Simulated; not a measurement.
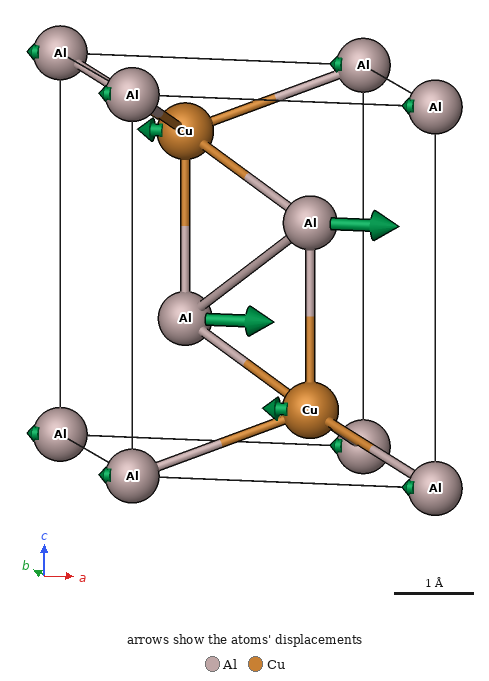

One vibrational mode of a crystal of Al3Cu2 at the zone centre. Displacements are drawn as green arrows; their common scale and sign are arbitrary. The picture is a ball-and-stick view of the cell of the calculation, seen slightly off an axis.

These are results of DFT LDA, scalar-relativistic, plane waves, PAW, not measurements. Settings: plane-wave cutoff 420 eV; k-point mesh 12 × 12 × 8; occupations fermi dirac; smearing width 0.15 eV; no spin polarisation.

The frequencies depend somewhat on the k-mesh and the smearing.

> What mode is this, and where does it lie in the spectrum?

This is the E_u mode (doubly degenerate; one member of the set is drawn) at 25.4 meV, optical level 4 of 8, counted from below, infrared-active by symmetry. The Al (2d) sublattice moves against the Cu and Al (1a) sublattices, along a; the kinetic energy is shared as Al 74 %, Cu 26 %. In this calculation the crystal has no gap, so free carriers would screen its infrared response.

Time and hardware: a run of the LDA phonon calculation behind this needed 5 min on 2 threads of Arm Neoverse V1, with a peak memory of 2.2 GiB. The host was shared with other jobs. The program was a development build.
